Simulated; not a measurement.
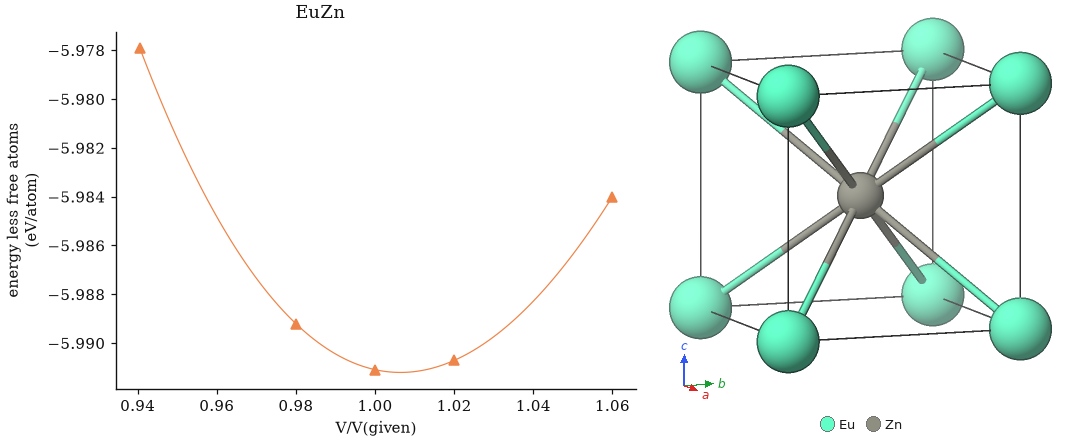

The figure shows the energy less free atoms against V/V(given) for EuZn, space group Pm-3m (No. 221). The conventional cell is drawn beside the plot.

Structure:
```cif
data_structure
_symmetry_space_group_name_H-M 'P 1'
_symmetry_Int_Tables_number 1
_cell_length_a 3.7412
_cell_length_b 3.7412
_cell_length_c 3.7412
_cell_angle_alpha 90.000
_cell_angle_beta 90.000
_cell_angle_gamma 90.000
_cell_volume 52.36
loop_
_atom_site_label
_atom_site_type_symbol
_atom_site_fract_x
_atom_site_fract_y
_atom_site_fract_z
_atom_site_occupancy
Eu1 Eu 0.00000 0.00000 0.00000 1
Zn1 Zn 0.50000 0.50000 0.50000 1
```

Calculation: periodic Kohn-Sham DFT of a crystal at fixed atoms, scaled to the stated factor times the given cell; pressure positive in compression, energy less spherical unpolarised free atoms. Level: PBE, collinear spin. The state reached is ferromagnetic.

method all-electron LAPW; relativity scalar; k mesh 10×10×10; occupations Fermi–Dirac; smearing width 0.03 eV; basis error target 0.5 (meV/atom); nucleus Gaussian.

V(given) is 26.18 Å³/atom.

From this curve and the settings, what does the calculation give for the pressure and cell moment at the same points?

The pressure falls from 2.641 GPa at V/V(given) 0.941 to −1.570 GPa at 1.060, and changes sign near 1.007. The cell moment rises from 6.965 μB at V/V(given) 0.941 to 7.012 μB at 1.060.

| V/V(given) | pressure (GPa) | cell moment (μB) |
| --- | --- | --- |
| 0.941 | 2.641 | 6.965 |
| 0.980 | 0.948 | 6.984 |
| 1.000 | 0.217 | 6.993 |
| 1.020 | −0.443 | 7.001 |
| 1.060 | −1.570 | 7.012 |

Keep in mind: no spin-orbit coupling on heavy atoms; open f shell, the state may not be the lowest.

Cost: 5 timed runs behind this (inputs of 2 atoms) took 30 to 38 s of wall time each (median 31 s), on one thread (processor not recorded). The program was a development build.
